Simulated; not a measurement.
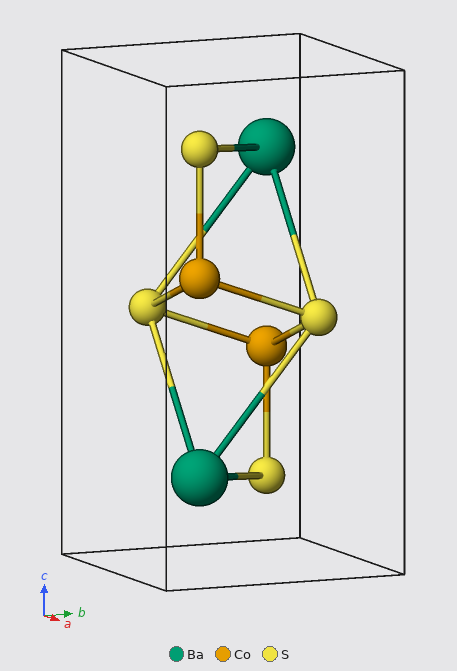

Shown here is a ball-and-stick view of the crystal, taken slightly off an axis. The simulation cell is outlined; an atom on or near a face, edge or corner is repeated at each equivalent position.

```xyz
8
Lattice="3.2166 3.2422 0.0000 3.2166 -3.2422 0.0000 0.0000 0.0000 -8.9293" Properties=species:S:1:pos:R:3 pbc="T T T"
Ba    3.2166   -1.6211   -7.1604
Ba    3.2166    1.6211   -1.7689
Co    3.2166   -1.6211   -3.6324
Co    3.2166    1.6211   -5.2969
S     3.2166   -1.6211   -1.3430
S     3.2166    1.6211   -7.5863
S     4.8249    0.0000   -4.4646
S     1.6083    0.0000   -4.4646
```

The numbers come from DFT, PAW plane waves, r2SCAN+U, using a kinetic-energy cutoff of 500 eV, 5×5×3 k-mesh, Fermi-Dirac smearing of 0.01 eV, U_eff = 4.38 eV on Co d, collinear spins.

Question: Give the magnetic order and the moments.

Answer: In the lowest state found: antiferromagnetic (within this cell). Site moments: 1 Co +2.6 μB and 1 Co −2.6 μB. The net spin moment of the whole cell is 0.0 μB.

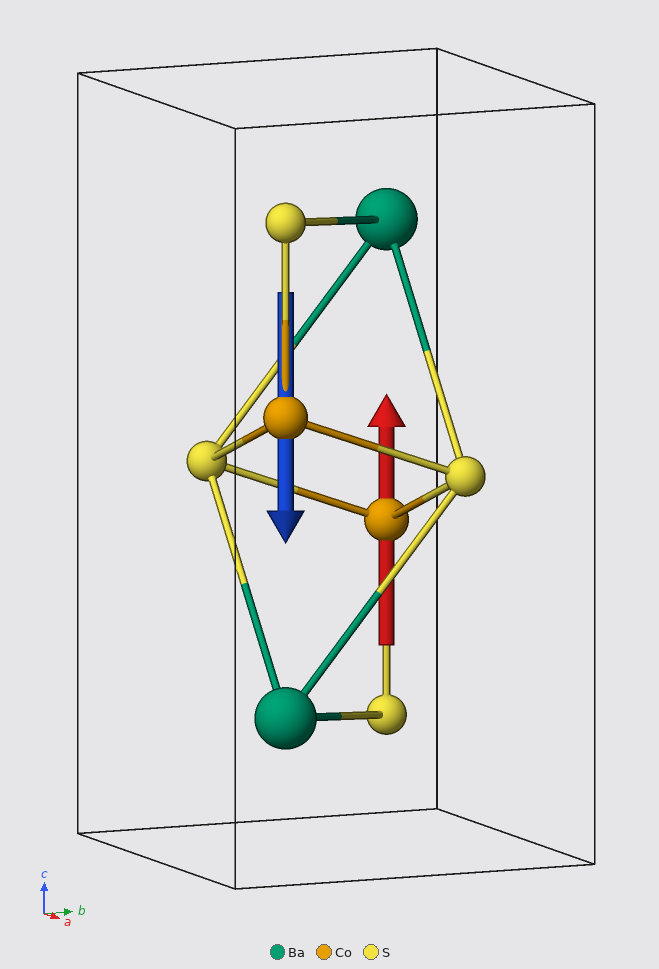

Arrows are the site magnetic moments above 0.25 μB (those induced on non-metal atoms are left out); longer means larger, and red and blue are up and down (without spin-orbit coupling the axis itself is arbitrary).

The picture shows a structure as deposited in the Crystallography Open Database, scaled to 99.6 % of the listed volume; the geometry isn't optimised. It went into a calculation with the program.

Run time: the run behind this (8 atoms in its input) took 4.2 min (wall time) on one thread (processor not recorded). The program was a development build.
